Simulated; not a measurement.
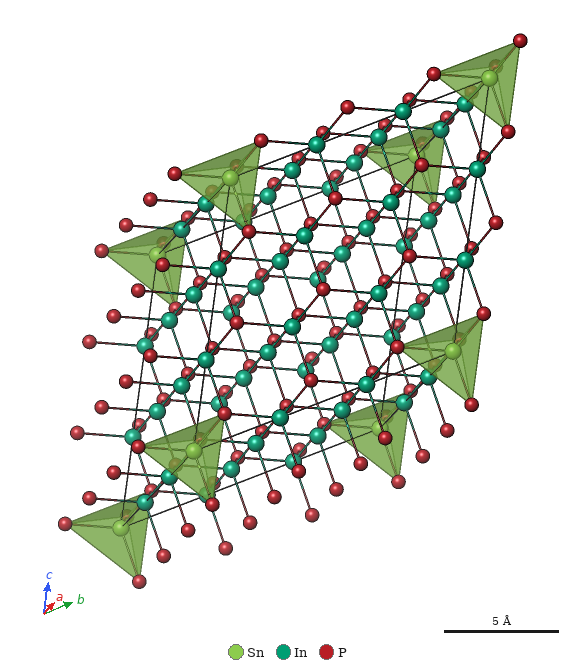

Crystal structure, polyhedral style, seen from a general direction. Thin lines show the simulation cell, with boundary atoms drawn in all their periodic places. Some atoms of the next cells are drawn as well. Cell: a = 12.433 Å, b = 12.433 Å, c = 12.433 Å, α = 60.00°, β = 60.00°, γ = 60.00°.

Characterise what is shown.

The structure is one of In26SnP27. The structure has F-43m (No. 216) symmetry and a face-centred cubic lattice. The cell comprises 1 formula unit: 26 In, 1 Sn, 27 P. The polyhedra are SnP4 tetrahedra; they share no atoms with one another. Each Sn atom is coordinated by four P in a tetrahedral arrangement at about 2.5 Å. Each In atom has four P in a tetrahedral arrangement at about 2.5 Å around it. The coordination, counted out to bonding distance, is P 4. The bonds build a three-dimensional framework.

Starting structure: a structure as deposited in the Crystallography Open Database, repeated into a supercell with a point defect put in. Earlier steps of the study may have refined or changed the cell and positions. It was run through an electronic-structure code as a DFT input.

At this level of theory the cell isn't at rest (compressed, at 4 GPa), so its distances can differ from those at equilibrium, the more so the softer the solid.

Run time: the run behind this (54 atoms in its input) needed 33 s (wall time) on 4 threads of Intel Xeon Platinum 8488C (Sapphire Rapids), with a peak memory of 6 GiB. The command was `dft run input.yaml --threads 4 --pin off --max-ram 8192MiB --backend cpu --events-out ev --progress --plain --runs-dir out`. The host was shared, and the program was a development build.
